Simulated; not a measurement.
## Geometry relaxation of Ti

System: Ti (Fm-3m, 1 atom in the cell).
Method: DFT r2SCAN, scalar-relativistic, plane waves, PAW, no spin polarisation.

The structure derives from an entry of the Crystallography Open Database. Figures and captions count atoms from 1; the log counts them from 0 in places.

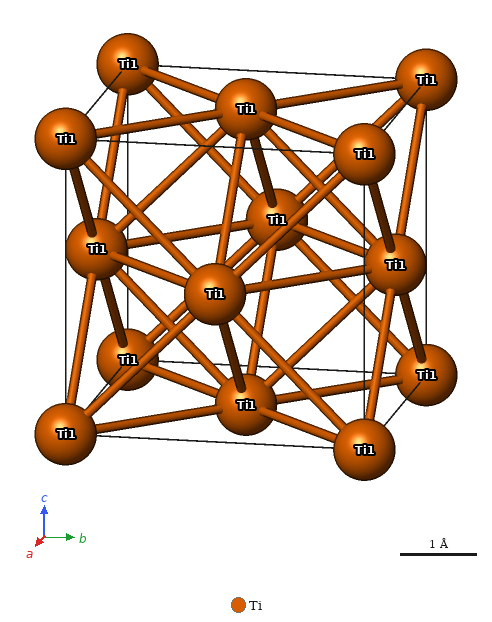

**Figure 1.** The input geometry (ball-and-stick view of the cell 4 times as large as that of the calculation, set on its symmetry axes, seen slightly off an axis; atoms are numbered from 1 in the order of the input). Near neighbours in the crystal (not all of them lie inside the picture): Ti has 12 Ti at 2.87 Å.

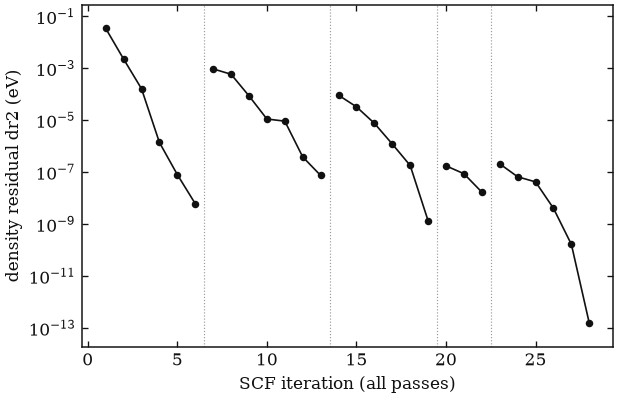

**Figure 2.** Convergence of the self-consistent field: density residual dr2 against the SCF iteration. The dotted lines part the SCF passes of the relaxation: geometry steps, rejected trials and re-solves on a re-selected basis. The 5 passes take 3 to 7 iterations each, 28 in all.

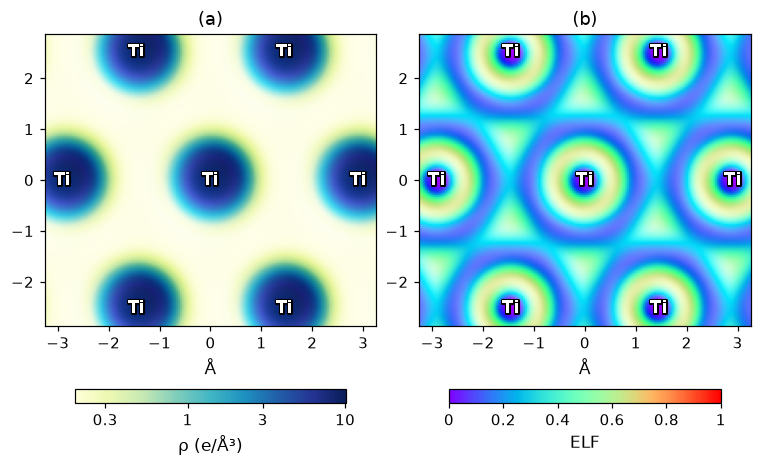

**Figure 3.** (a) valence pseudo-density; (b) electron localisation function on the (111) plane of the conventional cell. Ti–Ti (2.91 Å): ρ at the midpoint is about 0.19 e/Å³; the ELF is about 0.25 at the midpoint; no shared electron pair. Away from the nuclei the density in this plane falls to 0.19 e/Å³ at its lowest. The strong features right at Ti lie inside the PAW spheres (semicore, d or f shells) and say nothing about bonding. The plotted fields are those of the smooth pseudo-waves, so they aren't physical inside the PAW spheres.

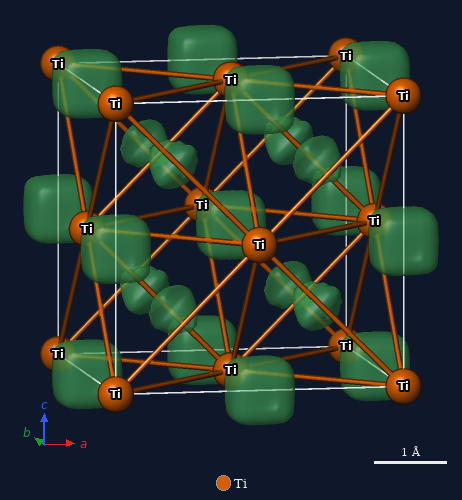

**Figure 4.** Isosurface of the electron localisation function at 0.6 (green), seen slightly off an axis. Core shells and regions of very low density are left out. Sticks mark near contacts. The outline is the cell set on symmetry axes. Profiles from the grid: Ti–Ti (2.91 Å): the ELF is about 0.25 at the midpoint (no shared electron pair).

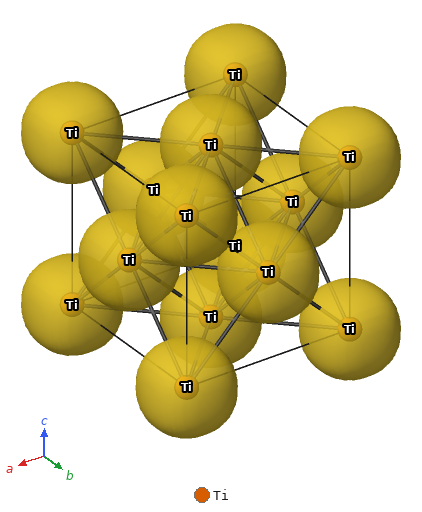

**Figure 5.** Isosurface of the valence pseudo-density at 0.3 e/Å³ (yellow), seen at an oblique angle. Sticks mark near contacts. The outline is the cell set on symmetry axes. At this value the density breaks into separate islands; it holds about 80 % of the electrons treated as valence (semicore included). It is pinched off along the Ti–Ti (2.91 Å) contacts. On the grid the lowest density along these lines, outside the cores, is 0.19 e/Å³ (Ti–Ti, 2.91 Å).

The input and output of the run follow.

**Input**
```yaml
crystal:
  lattice:
    - [0.0, 2.03, 2.03]
    - [2.03, 0.0, 2.03]
    - [2.03, 2.03, 0.0]
  atoms:
    - { symbol: Ti, position: [0.0, 0.0, 0.0] }
basis:
  ecutwfc: 500
kpoints:
  mp_grid: { grid: [18, 18, 18] }
hamiltonian:
  xc: r2scan
scf:
  occupations: { method: gaussian, width: 0.1 }
output:
  forces: true
  stress: true
  eigenvalues: true
  write_density: true
  write_potential: true
  elf: true
  volumetric_format: npy
relax:
  adjacent_minimum: "off"
  f_tol: 0.005
  max_steps: 80
  cell: { stress_tol: 0.05 }
```

Command:
```bash
dft run input.yaml --threads 1 --pin off --max-ram 2560MiB --backend cpu --events-out ev --progress --plain --runs-dir out
```

**What the program printed**
```
Engine: dft, x86_64-unknown-linux-gnu
Pseudopotentials: kind: paw
Pseudopotential: Ti, paw, valence charge 12, recommended cutoff 500 eV (meta_gga), Ti.paw
Functional definition: r2SCAN
  parameter k0 = 0.174
  parameter k1 = 0.065
  parameter a1 = 4.9479
  exchange = r2scan_x(k0 = k0, k1 = k1, a1 = a1)
  correlation = r2scan_c
Crystal: 1 atoms, lattice volume = 16.731 Å³
Basis set: ecut = 500 eV, 411 PW (Γ), exchange–correlation on 96×96×96 points (64 copies of the dense FFT grid, shifted against one another)
Bands: 10, of which v1, the nominal top of the filled ones, is band 6 counted from 1 (5 counted from 0)
Symmetry: 48 space group operations
Space group: Fm-3m (ITA 225), of the structure as read, at distance tolerance 2.6e-5 Å
k-points: 195 of 5832
Non-local potential: Ti, projectors of the file, l = 0: 3, l = 1: 2, l = 2: 3, l = 3: 1
PAW form: soft (Blöchl's): semilocal exchange-correlation on the pseudo side does not see the compensation charge
PAW frozen core: Ti, regenerated for the run's functional (the file was generated under x = pbe(κ = 0.804, μ = 0.2195149727645171), c = pbe(β = 0.06672455060314922))
PAW one-centre angular grid: Ti, 590 points (default); XC on 160 Gauss nodes
Initial density: superposition of atomic densities (neutral atoms: chi_scale 0, normalization atom), corrected by the library's trained network
Initial wavefunctions: pseudopotential atomic-orbital guess
Functional: x = r2scan, c = r2scan; τ floored in thin density (d = 2e-4 eV/Å³)
SCF iter   1: F=—  HF=-2504.270859 eV  |F-HF|=—  |Δ(HF+E_count)|=         —  Δρ=1.51e-2  dr2=3.47e-2  dr2_τ=9.07e-3  ethr=1.77e-3  ⟨swp⟩=4.4  Hψ=10572  notcnv=0
preconditioner: auto → none  [metal: Δε(μ)=0.010 eV  Ē_g=4.679 eV  σ=0.100 eV  W_gap=0.06  n_scr=0 (ndim 8)  ℏωp=18.2 eV  f_vac=0.000  D(μ)=1.41/eV (n_scr^D=14)]
SCF iter   2: F=—  HF=-2504.294019 eV  |F-HF|=—  |Δ(HF+E_count)|=   2.32e-2  Δρ=4.68e-3  dr2=2.28e-3  dr2_τ=7.69e-4  ethr=2.89e-4  ⟨swp⟩=2.8  Hψ=5279  notcnv=0  defer=11
SCF iter   3: F=—  HF=-2504.293716 eV  |F-HF|=—  |Δ(HF+E_count)|=   3.04e-4  Δρ=1.75e-3  dr2=1.64e-4  dr2_τ=6.90e-5  ethr=1.90e-5  ⟨swp⟩=3.0  Hψ=3817  notcnv=0  defer=11
SCF iter   4: F=—  HF=-2504.294157 eV  |F-HF|=—  |Δ(HF+E_count)|=   4.42e-4  Δρ=1.39e-4  dr2=1.40e-6  dr2_τ=4.31e-7  ethr=1.37e-6  ⟨swp⟩=2.0  Hψ=3088  notcnv=0  defer=11
SCF iter   5: F=—  HF=-2504.294163 eV  |F-HF|=—  |Δ(HF+E_count)|=   5.72e-6  Δρ=3.10e-5  dr2=8.08e-8  dr2_τ=9.08e-9  ethr=1.16e-8  ⟨swp⟩=2.3  Hψ=2900  notcnv=0  defer=11
SCF iter   6: F=-2504.294163 eV  HF=-2504.294163 eV  |F-HF|=1.24e-8  |Δ(HF+E_count)|=   1.33e-7  Δρ=7.88e-6  dr2=6.15e-9  dr2_τ=8.58e-10  ethr=6.73e-10  ⟨swp⟩=5.2  Hψ=9898  notcnv=0
SCF 1 converged in 6 iterations: F = -2504.294163 eV  dr2 = 6.15e-9
  greatest PAW one-centre occupation: 1.000 electrons in one spin orbital (limit 2), on the Ti atom at site 0 (counted from 0), in its partial waves of l = 1
relax step   1: F+E_penalty+E_count = -2504.29416329 eV  Δ(F+E_penalty+E_count) = +0.000e0 eV  max|allowed force component| = 0.000e0 eV/Å  Δτ_max = 0.0000 Å  P = +4.395 GPa  Ω = 16.731 Å³  (6 SCF iters, dr2 threshold 1.00e-7 eV, accepted)
Crystal: 1 atoms, lattice volume = 17.882 Å³
Basis set: ecut = 500 eV, 459 PW (Γ), exchange–correlation on 96×96×96 points (64 copies of the dense FFT grid, shifted against one another)
Initial density: handed on by an earlier stage of this run
Initial wavefunctions: those handed on with the density
iter 1 solved again at ethr=7.60e-6 eV; its pass at ethr=3.10e-3 eV (dr2=9.12e-4 eV) is discarded
SCF iter   1: F=—  HF=-2504.236341 eV  |F-HF|=—  |Δ(HF+E_count)|=         —  Δρ=2.50e-3  dr2=9.52e-4  dr2_τ=3.46e-2  ethr=7.60e-6  ⟨swp⟩=1.2  Hψ=13389  notcnv=0
preconditioner: auto → none  [metal: Δε(μ)=0.022 eV  Ē_g=4.228 eV  σ=0.100 eV  W_gap=0.12  n_scr=0 (ndim 8)  ℏωp=17.6 eV  f_vac=0.000  D(μ)=1.51/eV (n_scr^D=14)]
SCF iter   2: F=—  HF=-2504.296753 eV  |F-HF|=—  |Δ(HF+E_count)|=   6.04e-2  Δρ=2.21e-3  dr2=5.93e-4  dr2_τ=4.91e-5  ethr=7.60e-6  ⟨swp⟩=2.0  Hψ=3901  notcnv=0
SCF iter   3: F=—  HF=-2504.296649 eV  |F-HF|=—  |Δ(HF+E_count)|=   1.04e-4  Δρ=9.73e-4  dr2=8.72e-5  dr2_τ=7.11e-6  ethr=4.94e-6  ⟨swp⟩=2.4  Hψ=2646  notcnv=0
SCF iter   4: F=—  HF=-2504.296743 eV  |F-HF|=—  |Δ(HF+E_count)|=   9.46e-5  Δρ=2.95e-4  dr2=1.12e-5  dr2_τ=1.10e-6  ethr=7.27e-7  ⟨swp⟩=2.0  Hψ=2936  notcnv=0
SCF iter   5: F=—  HF=-2504.296760 eV  |F-HF|=—  |Δ(HF+E_count)|=   1.71e-5  Δρ=2.93e-4  dr2=9.27e-6  dr2_τ=4.68e-7  ethr=9.30e-8  ⟨swp⟩=2.9  Hψ=3141  notcnv=0
SCF iter   6: F=—  HF=-2504.296760 eV  |F-HF|=—  |Δ(HF+E_count)|=   4.70e-7  Δρ=5.73e-5  dr2=3.89e-7  dr2_τ=1.64e-8  ethr=7.72e-8  ⟨swp⟩=2.1  Hψ=3075  notcnv=0
SCF iter   7: F=-2504.296760 eV  HF=-2504.296760 eV  |F-HF|=2.91e-8  |Δ(HF+E_count)|=   6.55e-9  Δρ=2.57e-5  dr2=7.52e-8  dr2_τ=3.81e-9  ethr=8.33e-10  ⟨swp⟩=7.8  Hψ=11665  notcnv=0
SCF 2 converged in 7 iterations: F = -2504.296760 eV  dr2 = 7.52e-8
relax step   2: F+E_penalty+E_count = -2504.29675999 eV  Δ(F+E_penalty+E_count) = -2.597e-3 eV  max|allowed force component| = 0.000e0 eV/Å  Δτ_max = 0.0000 Å  P = -3.152 GPa  Ω = 17.882 Å³  energy of the carried Pulay correction = -5.958e-4 eV  (7 SCF iters, dr2 threshold 1.00e-7 eV, accepted)
Crystal: 1 atoms, lattice volume = 17.383 Å³
iter 1 solved again at ethr=7.52e-7 eV; its pass at ethr=3.10e-3 eV (dr2=9.02e-5 eV) is discarded
SCF iter   1: F=—  HF=-2504.289609 eV  |F-HF|=—  |Δ(HF+E_count)|=         —  Δρ=8.76e-4  dr2=9.25e-5  dr2_τ=5.96e-3  ethr=7.52e-7  ⟨swp⟩=2.0  Hψ=13801  notcnv=0
preconditioner: auto → none  [metal: Δε(μ)=0.017 eV  Ē_g=4.410 eV  σ=0.100 eV  W_gap=0.09  n_scr=0 (ndim 8)  ℏωp=17.8 eV  f_vac=0.000  D(μ)=1.49/eV (n_scr^D=14)]
SCF iter   2: F=—  HF=-2504.302202 eV  |F-HF|=—  |Δ(HF+E_count)|=   1.26e-2  Δρ=6.12e-4  dr2=3.30e-5  dr2_τ=4.28e-6  ethr=7.52e-7  ⟨swp⟩=2.9  Hψ=3370  notcnv=0
SCF iter   3: F=—  HF=-2504.302215 eV  |F-HF|=—  |Δ(HF+E_count)|=   1.37e-5  Δρ=3.05e-4  dr2=7.68e-6  dr2_τ=9.03e-7  ethr=2.75e-7  ⟨swp⟩=2.5  Hψ=2731  notcnv=0
SCF iter   4: F=—  HF=-2504.302230 eV  |F-HF|=—  |Δ(HF+E_count)|=   1.50e-5  Δρ=1.04e-4  dr2=1.22e-6  dr2_τ=1.18e-7  ethr=6.40e-8  ⟨swp⟩=2.0  Hψ=2924  notcnv=0
SCF iter   5: F=—  HF=-2504.302231 eV  |F-HF|=—  |Δ(HF+E_count)|=   9.80e-7  Δρ=4.35e-5  dr2=1.82e-7  dr2_τ=7.16e-9  ethr=1.02e-8  ⟨swp⟩=2.5  Hψ=2915  notcnv=0
SCF iter   6: F=-2504.302232 eV  HF=-2504.302232 eV  |F-HF|=1.67e-10  |Δ(HF+E_count)|=   9.55e-8  Δρ=2.86e-6  dr2=1.35e-9  dr2_τ=5.90e-11  ethr=8.33e-10  ⟨swp⟩=8.1  Hψ=11308  notcnv=0
SCF 3 converged in 6 iterations: F = -2504.302232 eV  dr2 = 1.35e-9
relax step   3: F+E_penalty+E_count = -2504.30223151 eV  Δ(F+E_penalty+E_count) = -5.472e-3 eV  max|allowed force component| = 0.000e0 eV/Å  Δτ_max = 0.0000 Å  P = -0.137 GPa  Ω = 17.383 Å³  energy of the carried Pulay correction = -3.454e-4 eV  (6 SCF iters, dr2 threshold 1.00e-7 eV, accepted)
Crystal: 1 atoms, lattice volume = 17.360 Å³
iter 1 solved again at ethr=9.69e-10 eV; its pass at ethr=3.10e-3 eV (dr2=1.16e-7 eV) is discarded
SCF iter   1: F=—  HF=-2504.302227 eV  |F-HF|=—  |Δ(HF+E_count)|=         —  Δρ=3.93e-5  dr2=1.76e-7  dr2_τ=1.23e-5  ethr=9.69e-10  ⟨swp⟩=2.0  Hψ=12805  notcnv=0
preconditioner: auto → none  [metal: Δε(μ)=0.017 eV  Ē_g=4.401 eV  σ=0.100 eV  W_gap=0.09  n_scr=0 (ndim 8)  ℏωp=17.8 eV  f_vac=0.000  D(μ)=1.48/eV (n_scr^D=14)]
SCF iter   2: F=—  HF=-2504.302252 eV  |F-HF|=—  |Δ(HF+E_count)|=   2.46e-5  Δρ=3.00e-5  dr2=8.77e-8  dr2_τ=8.83e-9  ethr=9.69e-10  ⟨swp⟩=3.0  Hψ=3372  notcnv=0
SCF iter   3: F=-2504.302252 eV  HF=-2504.302252 eV  |F-HF|=3.25e-8  |Δ(HF+E_count)|=   1.55e-8  Δρ=1.44e-5  dr2=1.71e-8  dr2_τ=1.81e-9  ethr=3.93e-10  ⟨swp⟩=7.6  Hψ=11092  notcnv=0
SCF 4 converged in 3 iterations: F = -2504.302252 eV  dr2 = 1.71e-8
relax step   4: F+E_penalty+E_count = -2504.30225200 eV  Δ(F+E_penalty+E_count) = -2.049e-5 eV  max|allowed force component| = 0.000e0 eV/Å  Δτ_max = 0.0000 Å  P = +0.006 GPa  Ω = 17.360 Å³  energy of the carried Pulay correction = -3.340e-4 eV  (3 SCF iters, dr2 threshold 4.72e-8 eV, accepted)
Initial wavefunctions: pseudopotential atomic-orbital guess (no wavefunctions were taken with the density)
iter 1 solved again at ethr=5.88e-9 eV; its pass at ethr=3.10e-3 eV (dr2=7.05e-7 eV) is discarded
SCF iter   1: F=—  HF=-2504.302617 eV  |F-HF|=—  |Δ(HF+E_count)|=         —  Δρ=1.23e-4  dr2=2.10e-7  dr2_τ=2.02e-6  ethr=5.88e-9  ⟨swp⟩=3.1  Hψ=15787  notcnv=0
preconditioner: auto → none  [metal: Δε(μ)=0.017 eV  Ē_g=4.400 eV  σ=0.100 eV  W_gap=0.09  n_scr=0 (ndim 8)  ℏωp=17.8 eV  f_vac=0.000  D(μ)=1.48/eV (n_scr^D=14)]
SCF iter   2: F=—  HF=-2504.302619 eV  |F-HF|=—  |Δ(HF+E_count)|=   2.24e-6  Δρ=6.21e-5  dr2=6.67e-8  dr2_τ=1.36e-7  ethr=1.75e-9  ⟨swp⟩=2.9  Hψ=3082  notcnv=0
SCF iter   3: F=—  HF=-2504.302620 eV  |F-HF|=—  |Δ(HF+E_count)|=   7.28e-7  Δρ=1.51e-5  dr2=4.24e-8  dr2_τ=1.44e-9  ethr=5.56e-10  ⟨swp⟩=2.9  Hψ=2923  notcnv=0
SCF iter   4: F=—  HF=-2504.302620 eV  |F-HF|=—  |Δ(HF+E_count)|=   1.07e-8  Δρ=4.56e-6  dr2=4.07e-9  dr2_τ=1.17e-10  ethr=3.53e-10  ⟨swp⟩=2.3  Hψ=2509  notcnv=0
SCF iter   5: F=—  HF=-2504.302620 eV  |F-HF|=—  |Δ(HF+E_count)|=  1.91e-10  Δρ=1.10e-6  dr2=1.66e-10  dr2_τ=1.76e-11  ethr=3.39e-11  ⟨swp⟩=2.8  Hψ=3091  notcnv=0
SCF iter   6: F=-2504.302620 eV  HF=-2504.302620 eV  |F-HF|=1.36e-12  |Δ(HF+E_count)|=  7.96e-11  Δρ=3.92e-8  dr2=1.53e-13  dr2_τ=4.44e-14  ethr=1.00e-12  ⟨swp⟩=3.5  Hψ=8045  notcnv=0
SCF 5 converged in 6 iterations: F = -2504.302620 eV  dr2 = 1.53e-13
relax step   5: F+E_penalty+E_count = -2504.30261988 eV  Δ(F+E_penalty+E_count) = -3.679e-4 eV  max|allowed force component| = 0.000e0 eV/Å  Δτ_max = 0.0000 Å  P = +0.021 GPa  Ω = 17.360 Å³  stress off target by 2.10e-2 GPa  SCF on the basis re-selected at this cell (its energy is not comparable with the rows above)  (6 SCF iters)
basis re-selected at this cell: Δ(F+E_penalty+E_count) = -3.679e-4 eV, ΔP = +0.015 GPa vs the last step (what re-selecting the basis moved, of the pressure what is left beyond the Pulay correction that the steps carried, after the strain that the cell walked since its last selection, with what the two solves' SCF thresholds leave and, on support functions, any second-order correction that the steps lacked; it is no measure of the basis error at this ecutwfc). This SCF's stress stands 2.10e-2 GPa from its target on what of the cell is left free (relax.cell.stress_tol is 5.00e-2 GPa) and its largest allowed force component is 0.00e0 eV/Å (relax.f_tol is 5.00e-3 eV/Å): within both
SCF converged after 6 iterations
Free energy (F): -2504.302620 eV
Harris-Foulkes:  -2504.302620 eV  (|F-HF|=1.36e-12)
Internal energy: -2504.295212 eV  (E = F + TS)
E sigma→0 (E₀):  -2504.298916 eV
Entropy (-TS):   -0.007408 eV (-7.408 meV/atom)
Fermi energy:    13.250611 eV
--- Per-component energies (eV) ---
  E_band       = -170.463414
  E_kinetic    = 272.446297
  E_local      = -809.017092  (includes V_loc(G=0)·N_el)
  E_nonlocal   = 7.302790
  E_hartree    = 331.198101
  E_xc         = -92.789437
  E_vxc        = -132.669449  (∫ρ·V_xc dr)
  E_paw        = -1056.706276  (= ΣΔE_a)
  E_vpaw       = -180.072439  (= ΣTr[D̂ρ^β])
  E_aug_tail   = 0.000089  (compensation charges beyond the density's cutoff)
  E_vtau       = 9.150174  (kinetic-family band-sum trace: ∫τ·v_τ [+ j·A + Jᵃ·Aᵃ] dr)
  E_ewald      = -1156.476226
  E_core_change = -0.253457  (= ΣΔE_core)
  E_smearing   = -0.007408  (= −TS)
  E_closure    = -0.000000  (closes the sum)
  Σ components = -2504.302620   (vs F -2504.302620, Δ=0.00e0)
--- Forces (eV/Å), atoms counted from 1 ---
  atom   1  Ti    -0.00000000    -0.00000000     0.00000000
  max |Σ_I F_I| component: 4.11e-32 eV/Å
--- Stress (GPa, compression-positive) ---
        0.020957      -0.000000      -0.000000
       -0.000000       0.020957      -0.000000
       -0.000000      -0.000000       0.020957
  P = ⅓ Tr σ = 0.0210 GPa (0.210 kbar)
--- Band table (eV; the first three rows and the last of 195) ---
  k-point 0: bands = ["-45.8173", "-20.6092", "-20.6092", "-20.6092", "6.7549", "14.2475", "14.2475", "14.2475", "16.0507", "16.0507"]
  k-point 1: bands = ["-45.8134", "-20.6309", "-20.6118", "-20.6118", "6.8597", "14.1793", "14.2852", "14.2852", "16.0252", "16.0252"]
  k-point 2: bands = ["-45.8024", "-20.6935", "-20.6196", "-20.6196", "7.1674", "13.9924", "14.3843", "14.3843", "15.9666", "15.9666"]
  k-point 194: bands = ["-45.6471", "-21.0927", "-21.0220", "-20.8617", "11.6465", "12.5533", "13.1434", "15.6943", "17.3142", "21.3760"]
--- Relaxed structure (4 steps of the walk, 4 accepted, 1 SCFs on fresh bases) ---
  F+E_penalty+E_count = -2504.30261988 eV   max|allowed force component| = 0.000e0 eV/Å   (the final SCF, on the basis selected at the relaxed cell)
  cell:  # Å, volume = 17.3605 Å³
    - [-5.286448484129175e-34, 2.0551516154007485, 2.0551516154007485]
    - [2.0551516154007485, -1.592303760279872e-34, 2.0551516154007485]
    - [2.0551516154007485, 2.0551516154007485, -5.095372032895593e-35]
  atoms:
    - { symbol: Ti, position: [0.0, 0.0, 0.0] }
```

**Trajectory as extended XYZ (Å, eV, eV/Å), 5 frames, from step=1 to step=5**
```
1
Lattice="0.0000 2.0300 2.0300 2.0300 0.0000 2.0300 2.0300 2.0300 0.0000" Properties=species:S:1:pos:R:3:forces:R:3 step=1 energy=-2504.29416 pressure_GPa=4.40
Ti    0.0000    0.0000    0.0000    0.0000   0.0000   0.0000
1
Lattice="0.0000 2.0755 2.0755 2.0755 0.0000 2.0755 2.0755 2.0755 0.0000" Properties=species:S:1:pos:R:3:forces:R:3 step=2 energy=-2504.29676 pressure_GPa=-3.15
Ti    0.0000    0.0000    0.0000    0.0000   0.0000   0.0000
1
Lattice="0.0000 2.0560 2.0560 2.0560 0.0000 2.0560 2.0560 2.0560 0.0000" Properties=species:S:1:pos:R:3:forces:R:3 step=3 energy=-2504.30223 pressure_GPa=-0.14
Ti    0.0000    0.0000    0.0000    0.0000   0.0000   0.0000
1
Lattice="0.0000 2.0552 2.0552 2.0552 0.0000 2.0552 2.0552 2.0552 0.0000" Properties=species:S:1:pos:R:3:forces:R:3 step=4 energy=-2504.30225 pressure_GPa=0.01
Ti    0.0000    0.0000    0.0000    0.0000   0.0000   0.0000
1
Lattice="0.0000 2.0552 2.0552 2.0552 0.0000 2.0552 2.0552 2.0552 0.0000" Properties=species:S:1:pos:R:3:forces:R:3 step=5 energy=-2504.30262 pressure_GPa=0.02
Ti    0.0000    0.0000    0.0000    0.0000   0.0000   0.0000
```

**Key numbers**

```tsv
quantity	value
outcome	converged
space group (tolerance 0.01 Å)	Fm-3m (225)
electrons treated	12
free energy	−2504.3026 eV
Fermi energy	13.251 eV
gap on the k-point mesh	none (metallic)
pressure	0.02 GPa
final volume	17.36 Å³
largest force (length of the vector) at the end	under 0.001 eV/Å
final cell	a = 2.906 Å, b = 2.906 Å, c = 2.906 Å, α = 60.00°, β = 60.00°, γ = 60.00°
hardware	1 thread of Intel Xeon (Sapphire Rapids), 192 GiB of memory available, shared host
wall time	20 s
peak memory	0.45 GiB
```
